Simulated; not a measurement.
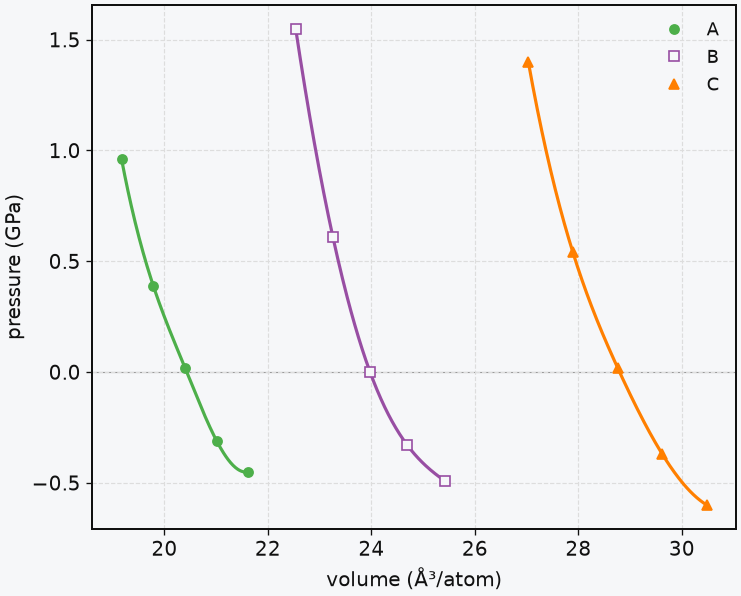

Plotted: pressure against volume, with one curve for each compound, for PtS₂, TiTe₂ and ZrS₂ (all in space group P-3m1 (No. 164)). The labels are replaced by letters.

Method: third-order Birch-Murnaghan fit to density functional energies at scaled volumes of the given relaxed cell, shape and atoms relaxed at each volume; energies count from the fitted minimum; plane waves with PAW datasets, Γ-centred k mesh. Level: r2SCAN, no spin polarisation.

```
    setting     value
wave cutoff    500 eV
occupations  Gaussian
```

Which letter stands for which compound?

Answer. A: PtS2; B: ZrS2; C: TiTe2.

Note: pressure derivative unusual.

Time and hardware: 15 of the runs behind this (inputs of 3 atoms) took 46 s to 4.1 min of wall time each (median 68 s), on one thread of Arm Neoverse V2. The hosts were shared, and the program was a development build.
